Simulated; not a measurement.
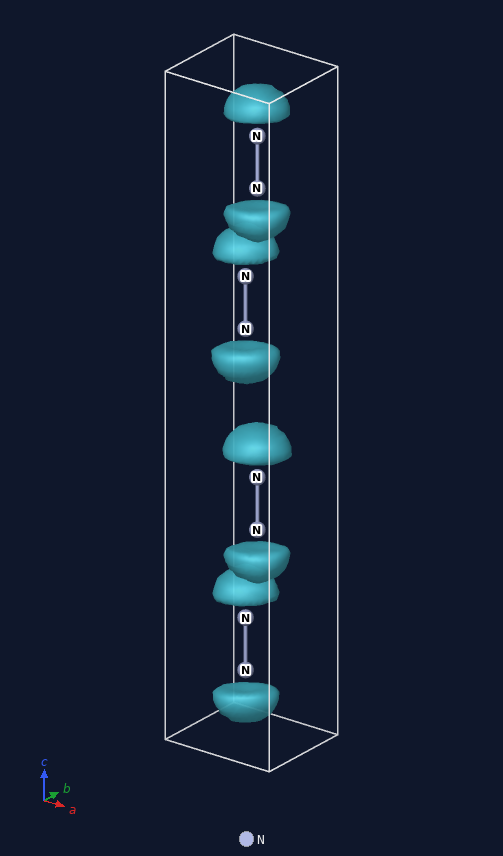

Figure. N. Isosurface of the electron localisation function at 0.9 (cyan), seen slightly off an axis. Only the valence region is drawn (cores and ρ < 0.01 e/Å³ removed). Sticks mark near contacts.

Space group P-3m1; a cell that goes back to a database of computed crystals (as listed there, or changed since), not necessarily the ambient phase.

Level of theory: DFT LDA, scalar-relativistic, plane waves, PAW.

In a PAW calculation such maps are meaningful between the atoms, not at the nuclei.

The calculation's input:

```
crystal:
  lattice:
    - [-3.5269202438, 0.0, 0.0]
    - [-1.7634601219, -3.0544025283, 0.0]
    - [0.0, 0.0, 13.9505029787]
  atoms:
    - { symbol: "N", position: [0.3333333333, 0.3333333333, 0.8953956348] }
    - { symbol: "N", position: [0.3333333333, 0.3333333333, 0.4061479353] }
    - { symbol: "N", position: [0.3333333333, 0.3333333333, 0.8169713135] }
    - { symbol: "N", position: [0.3333333333, 0.3333333333, 0.327723614] }
    - { symbol: "N", position: [0.6666666667, 0.6666666667, 0.1615240855] }
    - { symbol: "N", position: [0.6666666667, 0.6666666667, 0.650771785] }
    - { symbol: "N", position: [0.6666666667, 0.6666666667, 0.0830997643] }
    - { symbol: "N", position: [0.6666666667, 0.6666666667, 0.5723474638] }
basis:
  ecutwfc: 520.0
kpoints:
  mp_grid: { grid: [7, 7, 2] }
hamiltonian:
  xc: lda
scf:
  occupations: { method: gaussian, width: 0.05 }
output:
  forces: true
  stress: true
  eigenvalues: true
  write_density: true
  write_potential: true
  elf: true
  volumetric_format: npy
```

Launched as:

```sh
dft run input.yaml --threads 2 --pin off --max-ram 4096MiB --backend cpu --events-out ev --progress --plain --runs-dir out
```

Below, planes, directions and counts refer to the conventional cell (a = 3.53 Å, b = 3.53 Å, c = 13.95 Å, α = 90.00°, β = 90.00°, γ = 120.00°).

**What do the ELF domains correspond to?**

The surface consists of eight lobes on N, pointing away from the bonds (lone pairs), counted in one cell of 8 atoms. Any copies at cell faces, edges or corners count once. Profiles from the grid: N–N (1.09 Å): the ELF peaks at about 0.85 between the atoms (inside overlapping PAW spheres, so only a guide) (a multiple bond).

Time and hardware: the LDA single point behind this (8 atoms in its input) needed 4 s of wall time on 2 threads of Intel Xeon Platinum 8259CL (Skylake/Cascade Lake), with a peak memory of 0.47 GiB. The host was shared, so the time is rough. The program was a development build.
